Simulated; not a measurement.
A series of calculations on P

**1. Relaxation**

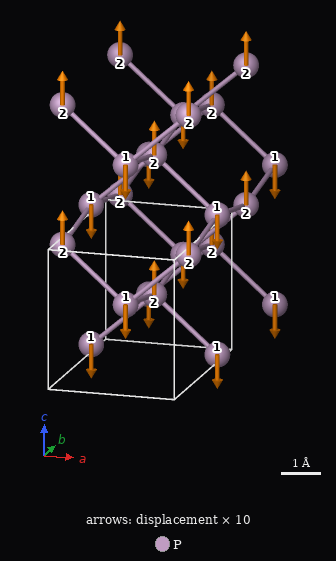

A relaxation of crystalline P (set up in Imma). The starting structure is drawn; orange arrows show the displacements (the part carried along by the change of the cell is left out), 10 times their true length.

Style: ball-and-stick. Shown: the conventional cell (2 times the calculation's cell), repeated 1 × 2 × 2 with one cell outlined, slightly off an axis. Lengths and directions refer to the drawn axes.

The calculation used DFT PBE+D3(BJ), scalar-relativistic, plane waves, PAW.

Input file:
```yaml
crystal:
  lattice:
    - [-1.6915100431, 2.5151650373, 1.8589441358]
    - [1.6915100431, -2.5151650373, 1.8589441358]
    - [1.6915100431, 2.5151650373, -1.8589441358]
  atoms:
    - { symbol: P, position: [0.80330911, 0.05330911, 0.75] }
    - { symbol: P, position: [0.19669089, 0.94669089, 0.25] }
basis:
  ecutwfc: 420
kpoints:
  mp_grid: { grid: [16, 16, 16] }
hamiltonian:
  xc: pbe
  dispersion: d3bj
scf:
  occupations: { method: gaussian, width: 0.1 }
output:
  forces: true
  stress: true
  eigenvalues: true
relax:
  adjacent_minimum: "off"
  f_tol: 0.005
  max_steps: 80
  cell: { stress_tol: 0.05 }
```

Run as
```bash
dft run input.yaml --threads 1 --pin off --max-ram 2560MiB --backend cpu --events-out ev --progress --plain --runs-dir out
```

Describe the change and its energy.

Answer. The largest moves relative to the cell, 0.092 Å, are those of P1 and P2. P2 goes along +c. The drawn cell changes as follows: a 3.383 → 3.406 Å (+0.7 %), b 5.030 → 4.859 Å (−3.4 %), c 3.718 → 3.458 Å (−7.0 %); the volume changes by −9.5 %. Near-neighbour distances that change, for instance: P1–P2 2.546 → 2.437 Å, P1–P2 (another image) 2.236 → 2.299 Å. Bond angles that change, for instance: P2–P1–P2 162.1° → 171.3°, P2–P1–P2 95.8° → 92.9°, P2–P1–P2 98.3° → 95.6°. The space group stays Imma (No. 74). The energy falls by 19.7 meV per atom in 11 accepted moves (12 points after the start). The largest force component goes from 0.37 to 0.00013 eV/Å. Pressure: −1.84 GPa at the start and −0.01 GPa at the end. The SCF was repeated once at an unchanged geometry on a basis and grid sized afresh for the cell, which shifted the energy by 0.1 meV per atom at most.

**2. Relaxation**

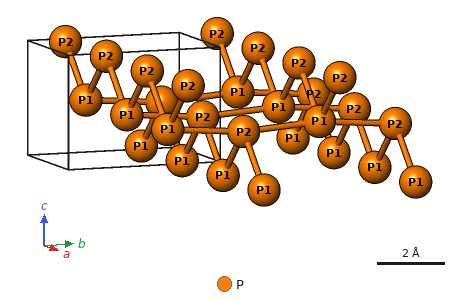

Starting structure of a crystal of P (set up in Imma). Style: ball-and-stick. Shown: the conventional cell (2 times the calculation's cell), repeated 3 × 2 × 1 with one cell outlined, from a free direction. Lengths and directions refer to the drawn axes.

Computed with DFT PBE+D3(BJ), scalar-relativistic, plane waves, PAW.

Input file:
```yaml
crystal:
  lattice:
    - [-1.703069118, 2.4295866007, 1.7290996765]
    - [1.703069118, -2.4295866007, 1.7290996765]
    - [1.703069118, 2.4295866007, -1.7290996765]
  atoms:
    - { symbol: P, position: [0.7767809192, 0.0267809192, 0.75] }
    - { symbol: P, position: [0.2232190808, 0.9732190808, 0.25] }
basis:
  ecutwfc: 420
kpoints:
  mp_grid: { grid: [18, 18, 18] }
hamiltonian:
  xc: pbe
  dispersion: d3bj
scf:
  occupations: { method: gaussian, width: 0.1 }
output:
  forces: true
  stress: true
  eigenvalues: true
relax:
  adjacent_minimum: "off"
  f_tol: 0.005
  max_steps: 80
  cell: { stress_tol: 0.05 }
```

Command:
```bash
dft run input.yaml --threads 1 --pin off --max-ram 2560MiB --backend cpu --events-out ev --progress --plain --runs-dir out
```

### What does the optimiser find from here?

The largest moves relative to the cell, 0.008 Å, are those of P1 and P2. P2 goes along +c. The volume changes by −0.5 %, with a 3.406 → 3.413 Å (+0.2 %), b 4.859 → 4.848 Å (−0.2 %), c 3.458 → 3.440 Å (−0.5 %). Some distances before and after: P1–P2 2.299 → 2.307 Å, P1–P2 (another image) 2.437 → 2.430 Å. The space group stays Imma (No. 74). After 4 accepted moves (7 points after the start) the energy has fallen by 0.1 meV per atom. The largest force component goes from 0.014 to 0.0015 eV/Å. The pressure goes from 0.03 to 0.02 GPa. The line search rejected the trial steps at points 3, 5 of the run, counted from 0. At 1 point the geometry stayed and the basis and grid were re-selected for the new cell (energy shift of less than 0.05 meV per atom at most each time). The run took of the order of 4 core-minutes on a shared host.

**3. Scan**

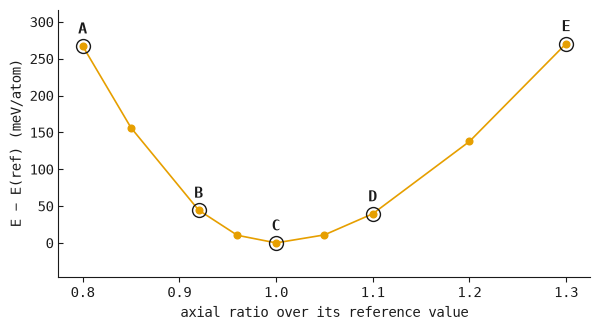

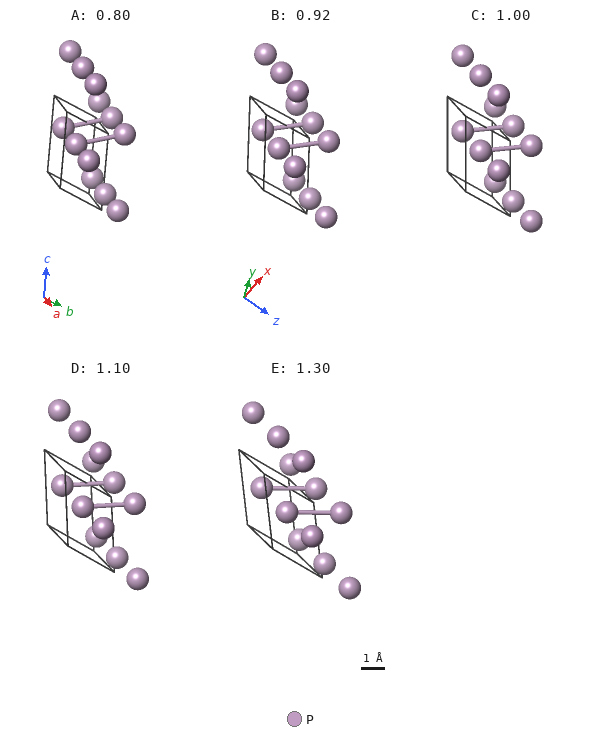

A scan of solid P (Imma): the ratio of the cell's length along z to its lengths across, counted as 1 for the reference, is changed at fixed volume (a c/a path), with the atoms kept at their fractional coordinates. x, y and z are the Cartesian axes of the input. The lettered frames are marked on the plot. Style: ball-and-stick. Shown: the cell of the calculation, repeated 3 × 1 × 2 with one cell outlined, slightly off an axis.

Level of theory: DFT PBE+D3(BJ), scalar-relativistic, plane waves, PAW. Set-up: plane-wave cutoff 420 eV; k-point mesh 28 × 28 × 28; occupations gaussian; smearing width 0.15 eV; no spin polarisation. Energies (free energies at the smearing named) are counted from the relaxed crystal.

What does the scan show?

The lowest computed point lies at the relative ratio 1.00 (0.0 meV/atom). At the ends of the scan the energy is 267.3 meV/atom (0.80) and 270.5 meV/atom (1.30). The distortion keeps the space group Imma. At the relative ratio 1.30 the cell of the drawing goes a 3.428 → 3.403 Å, b 3.428 → 3.403 Å, c 3.428 → 3.403 Å, α 120.3° → 125.3°, β 90.0° → 98.5°, γ 119.8° → 105.9°.
